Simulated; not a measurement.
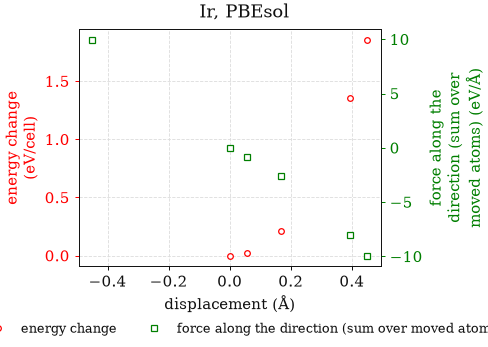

Plotted: energy change and force along the direction (sum over moved atoms) against displacement for Ir, space group Fm-3m (No. 225).

The given structure:
```yaml
crystal:
  lattice:
    - [-3.83940, 3.83940, 0.00000]
    - [-3.83940, 0.00000, 3.83940]
    - [0.00000, 3.83940, 3.83940]
  atoms:
    - { symbol: Ir, position: [0.00000, 0.00000, 0.00000] }
    - { symbol: Ir, position: [0.50000, 0.00000, 0.00000] }
    - { symbol: Ir, position: [0.00000, 0.50000, 0.00000] }
    - { symbol: Ir, position: [0.00000, 0.00000, 0.50000] }
    - { symbol: Ir, position: [0.50000, 0.50000, 0.00000] }
    - { symbol: Ir, position: [0.50000, 0.00000, 0.50000] }
    - { symbol: Ir, position: [0.00000, 0.50000, 0.50000] }
    - { symbol: Ir, position: [0.50000, 0.50000, 0.50000] }
```

How it was computed, with an electronic-structure code: one atom of a crystal moved along a line, all else fixed, by plane-wave density functional theory with PAW datasets, free energies less that of the undisturbed cell; scalar-relativistic. Level: PBEsol, no spin polarisation.

```tsv
setting	value
wave cutoff	420 eV
k mesh	12×12×12
occupations	Gaussian
smearing width	0.15 eV
k shift	(0, 0, 0) (mesh steps)
start	as given
moved atom	1
direction	(0.7071, -0.7071, 0) (Cartesian unit vector)
```

The points at displacement −0.3375, −0.1125, 0.225 and 0.45 follow from computed ones by symmetry.

The points at displacement −0.3375 Å, −0.2250 Å, −0.1125 Å, 0.1125 Å, 0.2250 Å, 0.2813 Å and 0.3375 Å are left out of the plot. What values does the calculation give there?

```json
{"displacement (Å)": "-0.3375", "energy change (eV/cell)": "0.95", "force along the direction (sum over moved atoms) (eV/Å)": "6.3"}
{"displacement (Å)": "-0.2250", "energy change (eV/cell)": "0.39", "force along the direction (sum over moved atoms) (eV/Å)": "3.7"}
{"displacement (Å)": "-0.1125", "energy change (eV/cell)": "0.09", "force along the direction (sum over moved atoms) (eV/Å)": "1.7"}
{"displacement (Å)": "0.1125", "energy change (eV/cell)": "0.09", "force along the direction (sum over moved atoms) (eV/Å)": "-1.7"}
{"displacement (Å)": "0.2250", "energy change (eV/cell)": "0.39", "force along the direction (sum over moved atoms) (eV/Å)": "-3.7"}
{"displacement (Å)": "0.2813", "energy change (eV/cell)": "0.63", "force along the direction (sum over moved atoms) (eV/Å)": "-4.9"}
{"displacement (Å)": "0.3375", "energy change (eV/cell)": "0.95", "force along the direction (sum over moved atoms) (eV/Å)": "-6.3"}
```

Note: reference crystal is not relaxed.

Time and hardware: 9 of the runs behind this (PBEsol single point; inputs of 8 atoms) took 15 to 68 s of wall time each (median 64 s), on 2 threads of AMD EPYC 7R43 (Zen 3). Launch command: `dft run input.yaml --threads 2 --pin off --max-ram 5120MiB --backend cpu --events-out ev --progress --plain --runs-dir out`. The hosts were shared, so the times are rough. The program was a development build.
